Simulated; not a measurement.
A series of calculations on CdO

Part 1: A change

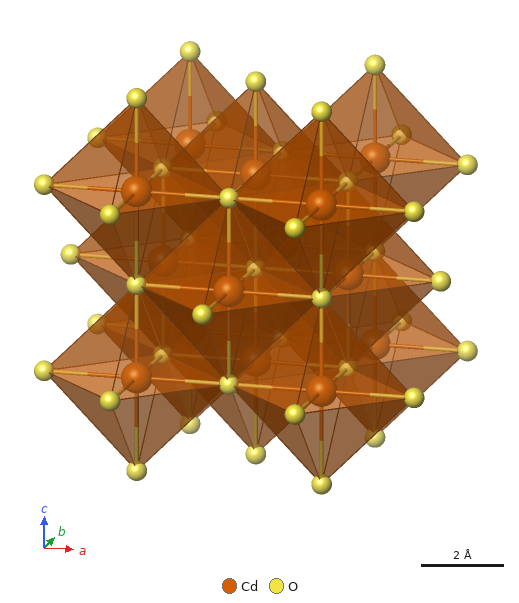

The starting point is a symmetric starting cell of CdO. A polyhedral model of the conventional cell (4 times the calculation's cell), seen slightly off an axis. Lengths and directions refer to the drawn axes.

Level of theory: DFT PBE, scalar-relativistic, plane waves, PAW. Set-up: plane-wave cutoff 420 eV; k-point mesh 16 × 16 × 16; occupations gaussian; smearing width 0.1 eV; no spin polarisation.

The variant: All lengths are scaled by +3.1 % (volume +9.4 %), the atoms keeping their fractional coordinates. No relaxation follows. The starting cell wasn't computed here and needn't be at equilibrium, so the pressure needn't be due to the change alone.

### What is the effect?

The pressure is −5.1 GPa (not all of it need come from the change, since the unchanged cell can be under pressure at this level too). All forces vanish by symmetry. Some distances before and after: Cd–O 2.348 → 2.420 Å. The space group stays Fm-3m (No. 225).

Drawn alike, the variant:

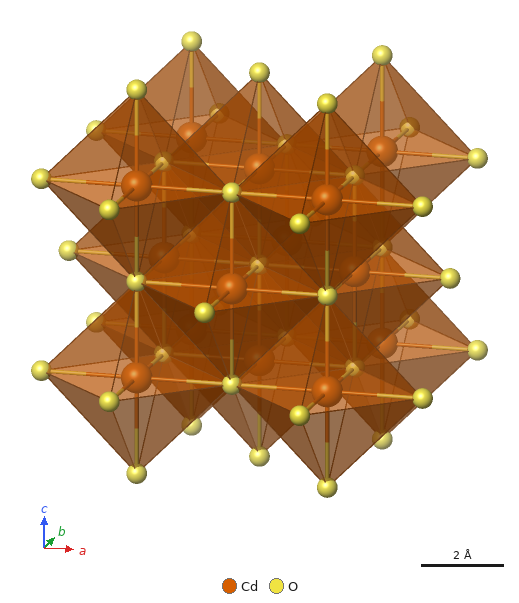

Part 2: A change

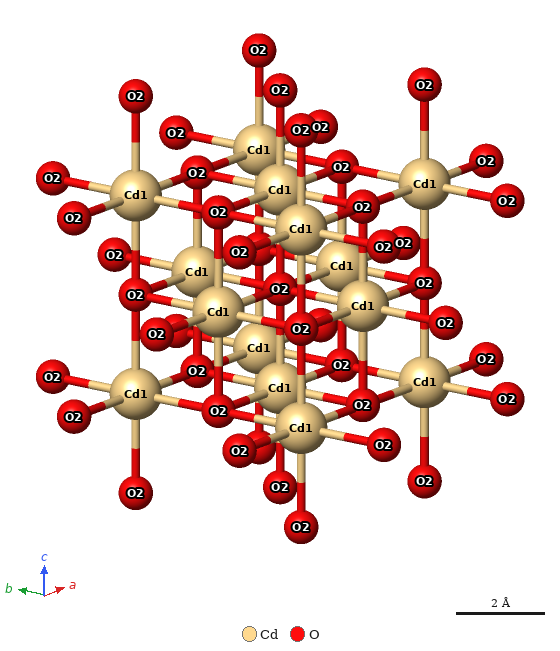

The starting point is a symmetric starting cell of CdO. Style: ball-and-stick. Shown: the conventional cell (4 times the calculation's cell), from a free direction. Lengths and directions refer to the drawn axes.

Computed with an electronic-structure code, DFT PBE, scalar-relativistic, plane waves, PAW. (plane-wave cutoff 420 eV; k-point mesh 14 × 14 × 14; occupations gaussian; smearing width 0.1 eV; no spin polarisation)

The variant: The cell is strained by −2.1 % along c and +0.9 % across it (volume −0.3 %), the atoms keeping their fractional coordinates. No relaxation follows. The starting cell wasn't computed here and needn't be at equilibrium, so the pressure needn't be due to the change alone.

Input
```yaml
crystal:
  lattice:
    - [0.0, 2.3694007575, 2.2989562575]
    - [2.3694007575, 0.0, 2.2989562575]
    - [2.3694007575, 2.3694007575, 0.0]
  atoms:
    - { symbol: Cd, position: [0.0, 0.0, 0.0] }
    - { symbol: O, position: [0.5, 0.5, 0.5] }
basis:
  ecutwfc: 420
kpoints:
  mp_grid: { grid: [14, 14, 14] }
hamiltonian:
  xc: pbe
scf:
  occupations: { method: gaussian, width: 0.1 }
output:
  forces: true
  stress: true
  eigenvalues: true
```

Run as
```bash
dft run input.yaml --threads 1 --pin off --max-ram 1331MiB --backend cpu --events-out ev --progress --plain --runs-dir out
```

Q: What does the calculation give for the changed structure?

A: Some distances before and after: Cd–O 2.348 → 2.299 to 2.369 Å. The space group (tolerance 0.01 Å) goes from Fm-3m (No. 225) to I4/mmm (No. 139). The pressure is 7.1 GPa (not all of it need come from the change, since the unchanged cell can be under pressure at this level too). The principal stresses (compression positive) are 9.5 GPa along c and 5.8 GPa across it. All forces vanish by symmetry.

The changed structure in the same view:

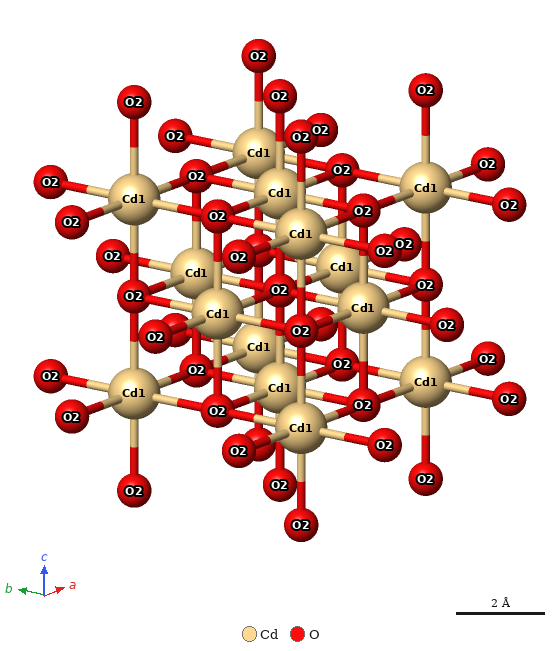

Part 3: Distortion

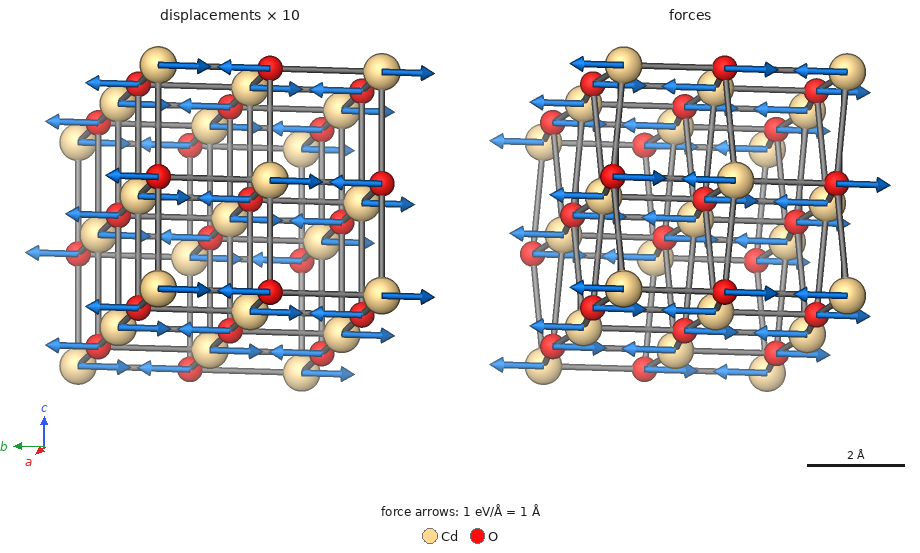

Left: a symmetric starting cell of CdO, with blue arrows for the displacements applied to it. Right: the displaced structure with the computed forces. Style: ball-and-stick. Shown: the conventional cell (4 times the calculation's cell), repeated 2 × 1 × 1 with one cell outlined, from a free direction. Lengths and directions refer to the drawn axes.

All numbers below come from an electronic-structure code, DFT PBE, scalar-relativistic, plane waves, PAW. Settings: plane-wave cutoff 420 eV; k-point mesh 14 × 14 × 14; occupations gaussian; smearing width 0.1 eV; no spin polarisation.

Q: How do the forces relate to the distortion?

A: Atoms are displaced by 0.11 Å: Cd 0.11 Å along −b, O 0.11 Å along +b. No relaxation follows. The starting cell wasn't computed here and needn't be at equilibrium, so the pressure needn't be due to the change alone. The pressure is 9.7 GPa (not all of it need come from the change, since the unchanged cell can be under pressure at this level too). The principal stresses (compression positive) are 17.3 GPa along b and 5.9 GPa across it. The largest forces, 1.1 eV/Å, act on Cd and O; on the O atom it points along −b. The forces point straight back along the displacements (cosine −1.00). Some distances before and after: Cd–O 2.348 → 2.123 to 2.573 Å. The space group (tolerance 0.01 Å) goes from Fm-3m (No. 225) to I4mm (No. 107).

Timing: 3 timed runs behind this (PBE single point; inputs of 2 atoms) needed 9.6 to 20 s of wall time each, on one thread (processor not recorded). The program was a development build.
